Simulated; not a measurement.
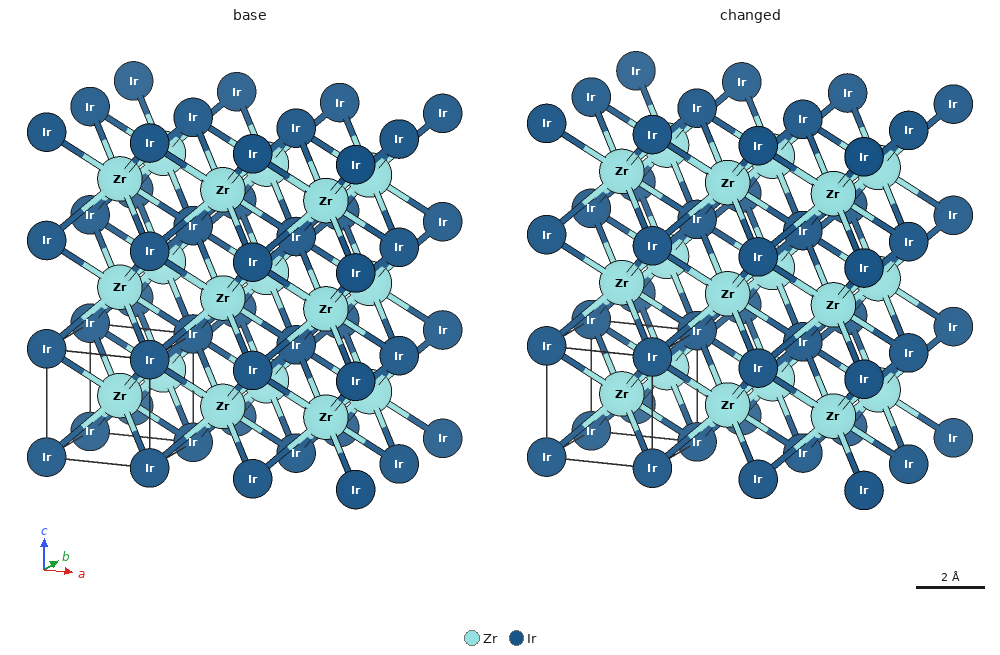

Left: a symmetric starting cell of ZrIr. Right: the same structure after one change, at the same scale. A ball-and-stick model of the cell of the calculation, repeated 3 × 2 × 3 with one cell outlined, seen slightly off an axis.

Computed with DFT r2SCAN, scalar-relativistic, plane waves, PAW. (plane-wave cutoff 500 eV; k-point mesh 12 × 12 × 12; occupations gaussian; smearing width 0.1 eV; no spin polarisation)

Q: Which change leads from the left to the right?

A: All lengths are scaled by +2.7 % (volume +8.3 %), the atoms keeping their fractional coordinates. No relaxation follows. The starting cell wasn't computed here and needn't be at equilibrium, so pressure and forces aren't due to the change alone.

Q: And its effect?

A: Among the bonded contacts that change: Ir–Zr 2.873 → 2.951 Å. The space group stays Pm-3m (No. 221). The pressure is −16.6 GPa (not all of it need come from the change, since the unchanged cell can be under pressure at this level too). All forces vanish by symmetry.

Run time: the r2SCAN single point behind this (2 atoms in its input) took 19 s (wall time) on one thread (processor not recorded). Launch command: `dft run input.yaml --threads 1 --pin off --max-ram 1331MiB --backend cpu --events-out ev --progress --plain --runs-dir out`. The program was a development build.
